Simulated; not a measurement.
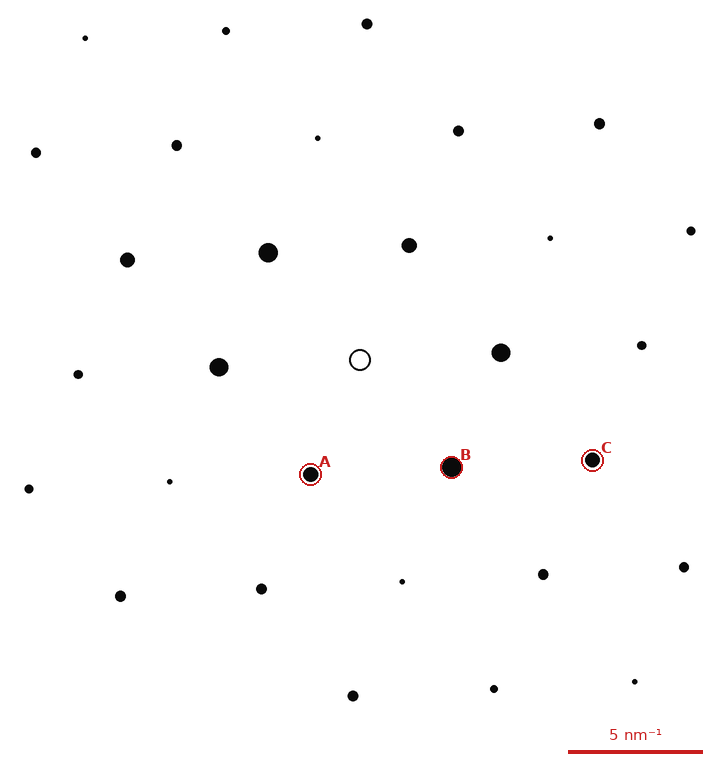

The pattern is a kinematic simulation for 100 kV electrons (no multiple scattering; isotropic B = 0.3 Å²). The zone axis points towards the electron source and the pattern is seen from the source side.

Co, space group P-3m1 (No. 164), a = 2.471 Å, c = 4.035 Å (hexagonal axes). Structure: coordinates from a relaxation with DFT r2SCAN, scalar-relativistic, plane waves, PAW.

Spot A is indexed 0 -1 0 and spot B 1 -1 -1.

Index the other marked spot.

Answer. C = −A + 2B = 2 -1 -2 (d = 1.054 Å).

Which zone axis is this?

Answer. The cross product of A and B is parallel to [101]; every spot obeys hu + kv + lw = 0.

The r2SCAN cell relaxation behind this (2 atoms in its input) needed 28 min of wall time on one thread (processor not recorded). The program was a development build.
